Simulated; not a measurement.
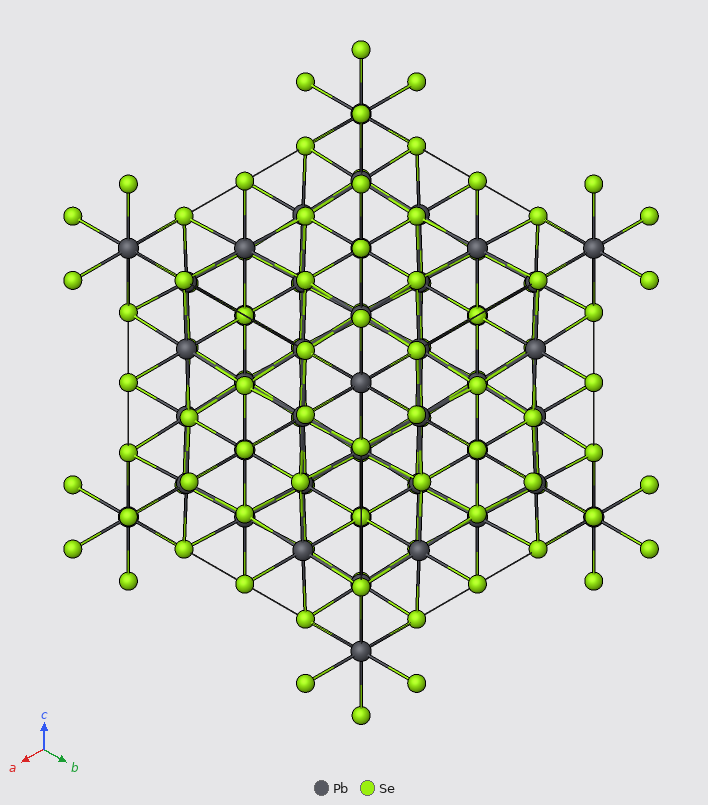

Ball-and-stick representation of a periodic structure, projected along [111]. The edges of the conventional unit cell are marked. A few atoms beyond the faces are included.

Cell constants: a = 12.21 Å, b = 12.21 Å, c = 12.21 Å, α = 90.00°, β = 90.00°, γ = 90.00°.

The composition is Pb$_{7}$Se$_{8}$.

> Which of the Bravais lattices applies?

Face-centred cubic.

> Give the coordination environment of Pb.

Each Pb has six Se in an octahedral arrangement at about 2.9 to 3.1 Å.

> What extended units do the bonds make?

The bonds build a three-dimensional framework.

The cell started as a structure as deposited in the Crystallography Open Database. Later steps of the study changed the cell or its atoms. The atoms were relaxed in a fixed cell with DFT PBEsol, scalar-relativistic, plane waves, PAW.

The PBEsol relaxation behind this (15 atoms in its input) took 22 s of wall time on 4 threads of Intel Xeon 6975P-C (Granite Rapids), with a peak memory of 1.7 GiB. The host was shared with other jobs. The program was a development build.
